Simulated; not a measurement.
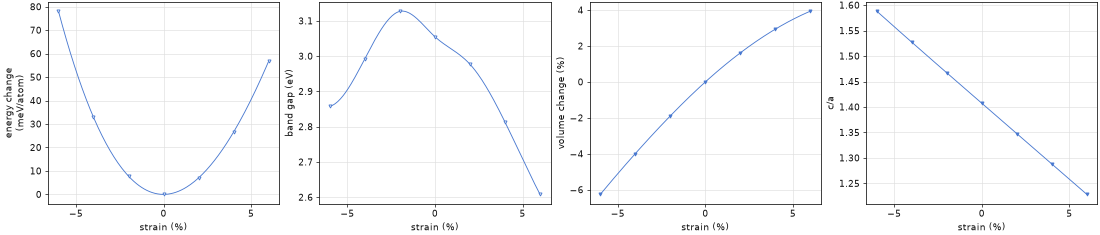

Plotted: energy change, band gap, volume change and c/a against strain for AlGaN₂, space group P-4m2 (No. 115).

Structure:
```xyz
4
Lattice="3.1153 0.0000 0.0000 0.0000 3.1153 0.0000 0.0000 0.0000 4.3843" Properties=species:S:1:pos:R:3 pbc="T T T"
Al    1.5576    1.5576    2.1922
Ga    0.0000    0.0000    0.0000
N     1.5576    0.0000    3.2446
N     0.0000    1.5576    1.1397
```

Calculation: energy, stress and cell of a relaxed crystal along a series of strains, atoms and what the cell freedom names relaxed within the symmetry; plane waves with PAW datasets, Γ-centred k mesh; energies extrapolated to zero smearing. Level: LDA, no spin polarisation.

wave cutoff 420 eV; k mesh 8×8×6; occupations Gaussian; smearing width 0.02 eV; strain kind biaxial in the ab plane; cell freedom length and tilt of c free.

Is the starting structure at a minimum along this coordinate?

Yes: the energy rises on both sides of the starting structure, which is therefore a minimum along this path.

How does the band gap respond?

It stays open and runs from 2.858 eV at strain −6 % to 2.608 eV at 6 %, with its largest value, 3.127 eV, at −2 %.

Wall times with 4 atoms in the input: LDA single point, 4.4 s on one thread of Intel Xeon 6975P-C (Granite Rapids); LDA cell relaxation (6 runs), 32 to 39 s each on one thread of Arm Neoverse V1. Each time covers all that its run computed. The hosts were shared, so the times are rough. The program was a development build.
